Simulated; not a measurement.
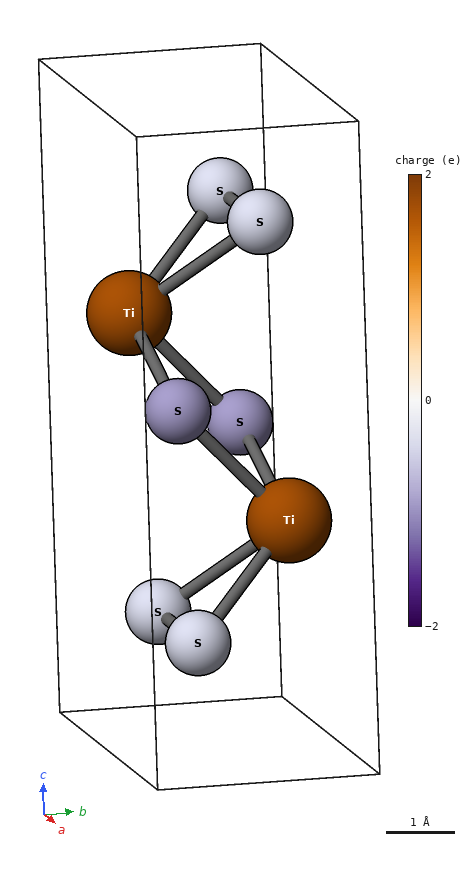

Ball-and-stick model, viewed slightly off an axis. The parallelepiped is the simulation cell. The atoms of this TiS3 cell are coloured by their Bader charge.

All computed values are from the program, DFT PBE, scalar-relativistic, plane waves, PAW. Settings: wavefunction cutoff 420 eV, k-points on an 8×10×4 grid, Gaussian smearing of 0.01 eV, no spin polarisation.

### Give the charges by element.

Most positive: Ti; most negative: S. Charges: about Ti +1.7 e; S -0.9 to -0.4 e.

Source of the structure: a measured structure from the Crystallography Open Database. Earlier steps of the study, as a rule a relaxation of our own, may have changed the cell and positions, so they can lie some per cent off the listed ones. It went into a calculation with the program.

Timing: the PBE single point behind this (8 atoms in its input) took 2.7 min of wall time on one thread of Intel Xeon Platinum 8488C (Sapphire Rapids), with a peak memory of 1.2 GiB. The host was shared, and the program was a development build.
